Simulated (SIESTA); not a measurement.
# TiAl: 7 runs along one coordinate

System: TiAl (P-6m2, 2 atoms in the cell).
Method: Kohn-Sham DFT of a periodic cell, PBEsol, PseudoDojo 0.4 standard, converted to PSML, no spin polarisation (SIESTA 5.4.2).

The 7 runs differ only in the geometry, by an even scaling of the cell at fixed fractional positions. The structure derives from a Materials Project entry.

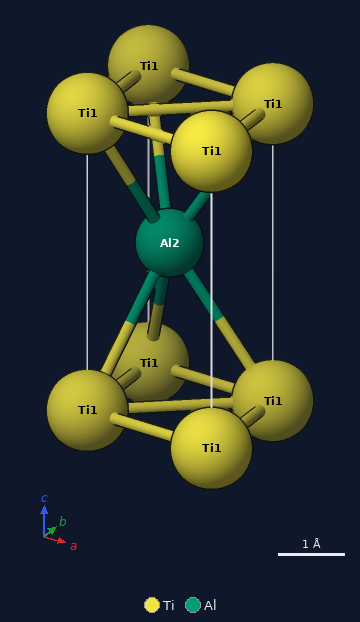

Figure 1. The structure of run 4 (ball-and-stick view of the cell of the calculation, seen slightly off an axis; atoms are numbered from 1 in the order of the input). An atom can appear more than once, as a periodic image.

## Input of run 4
```
SystemName                      TiAl
SystemLabel                     TiAl
NumberOfSpecies                 2
NumberOfAtoms                   2
%block ChemicalSpeciesLabel
  1  22 Ti
  2  13 Al
%endblock ChemicalSpeciesLabel

LatticeConstant                 1.0 Ang
%block LatticeVectors
     2.8672622327     0.0000000000     0.0000000000
    -1.4336311163     2.4831219328     0.0000000000
     0.0000000000     0.0000000000     4.6780830000
%endblock LatticeVectors
AtomicCoordinatesFormat         Fractional
%block AtomicCoordinatesAndAtomicSpecies
     0.0000000000     0.0000000000     0.0000000000  1  Ti
     0.3333333333     0.6666666667     0.5000000000  2  Al
%endblock AtomicCoordinatesAndAtomicSpecies

%block kgrid.MonkhorstPack
   11   0   0  0.0
    0  11   0  0.0
    0   0   6  0.0
%endblock kgrid.MonkhorstPack
XC.Functional                   GGA
XC.Authors                      PBEsol
PAO.BasisSize                   DZP
PAO.EnergyShift                 0.003 Ry
Mesh.Cutoff                     800 Ry
OccupationFunction              FD
ElectronicTemperature           0.05 eV
MaxSCFIterations                120
SCF.MustConverge                false
SCF.Mixer.Method                Pulay
SCF.Mixer.Weight                0.25
SCF.Mixer.History               8
SCF.DM.Tolerance                5.0e-05
SCF.H.Tolerance                 1.0e-03 eV
WriteForces                     true
Charge.Mulliken                 end
%block PAO.Basis
  Ti 5
  n=3 0 2
    3.151 0.000
  n=4 0 2
    8.703 0.000
  n=3 1 2
    3.568 0.000
  n=4 1 1
    8.703
  n=3 2 2
    6.267 0.000
%endblock PAO.Basis
```

Command:
```bash
siesta < TiAl.fdf > TiAl.out 2>&1
```

Run 2 differs from it as follows:
```diff
-     2.8672622327     0.0000000000     0.0000000000
-    -1.4336311163     2.4831219328     0.0000000000
-     0.0000000000     0.0000000000     4.6780830000
+     2.8285106954     0.0000000000     0.0000000000
+    -1.4142553477     2.4495621171     0.0000000000
+     0.0000000000     0.0000000000     4.6148579117
```

## Results, with one run withheld

```csv
run,volume per atom (Å³),"free energy per atom, from the lowest run given (meV)",pressure (GPa)
1,15.654,9.25,4.88
2,15.987,?,?
3,16.320,0.00,−0.21
4,16.653,2.77,−2.40
5,16.986,9.95,−4.45
6,17.320,21.11,−6.26
7,17.653,35.83,−7.86
```

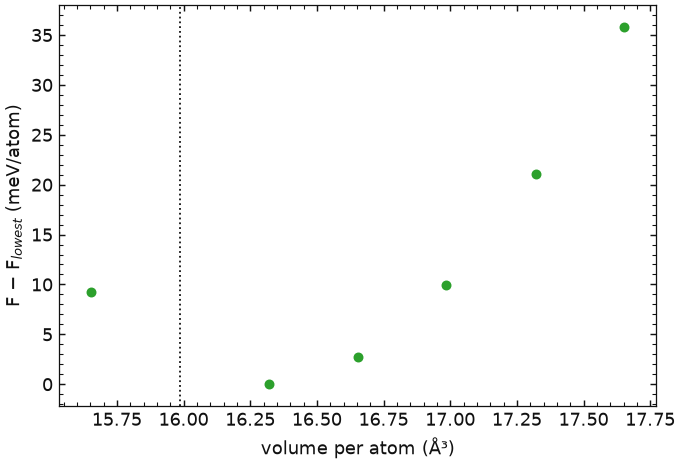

Figure 2. Free energy per atom of the runs given; the dotted line marks run 2.

What should run 2 give?

A cubic polynomial in V^(−2/3) (the Birch–Murnaghan form), fitted to the 6 runs given, misses them by at most 0.02 meV per atom. With x = V^(−2/3) − 0.15280 Å⁻², it reads F = 4.2972 − 3060.3 x + 5.4191e+05 x² − 5.4754e+05 x³ (meV per atom). At run 2 it gives 1.98 meV per atom, and the run itself gives 1.97. The slope of the fit gives a pressure −dF/dV of 2.19 GPa there, and the run prints 2.17 GPa. The fit has its minimum at 16.287 Å³ per atom, where V d²F/dV² gives 114 GPa. Cell shape and fractional positions are held, so this is the stiffness under even scaling; the relaxed bulk modulus wasn't computed.

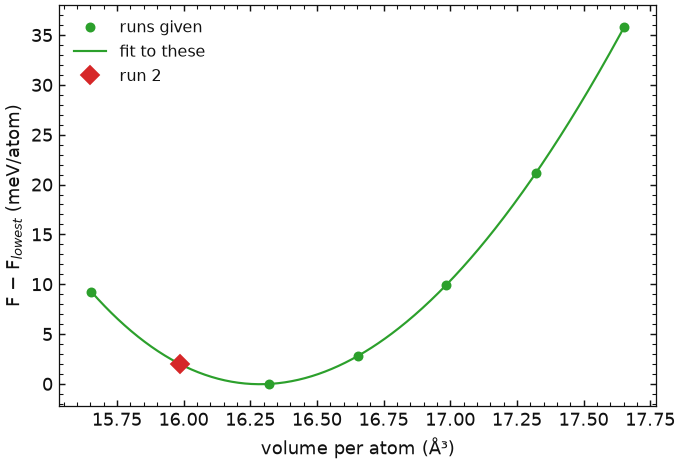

Figure 3. The fit and the withheld run.

## Some lines of the output (run 2)
```
[...]
outcell: Cell volume (Ang**3)        :     31.9746
stepf: Fermi-Dirac step function
siesta: Etot    =     -1676.397166
siesta: FreeEng =     -1676.415819
        iscf     Eharris(eV)        E_KS(eV)     FreeEng(eV)     dDmax    Ef(eV) dHmax(eV)
siesta: E_KS(eV) =            -1677.0256
siesta: E_KS - E_eggbox =     -1677.0256
siesta: Etot    =     -1677.025606
siesta: FreeEng =     -1677.048137
siesta:         Fermi =      -7.293496
siesta: Cell volume =         31.974563 Ang**3
    Orbital volume contribution        =           3.331141 eV
```

Notes: Points of doubt noted for this run: mulliken charges of long orbitals. With a small basis of atomic orbitals these values can differ much from converged plane-wave results.

Run times: 7 timed runs behind this (PBEsol single point; inputs of 2 atoms) took 1.8 to 2.4 min of wall time each (median 2 min), on one thread of Intel Xeon 6975P-C (Granite Rapids). Launch command of the longest: `siesta TiAl.fdf > TiAl.out 2>&1`. The hosts were shared, so the times are rough.
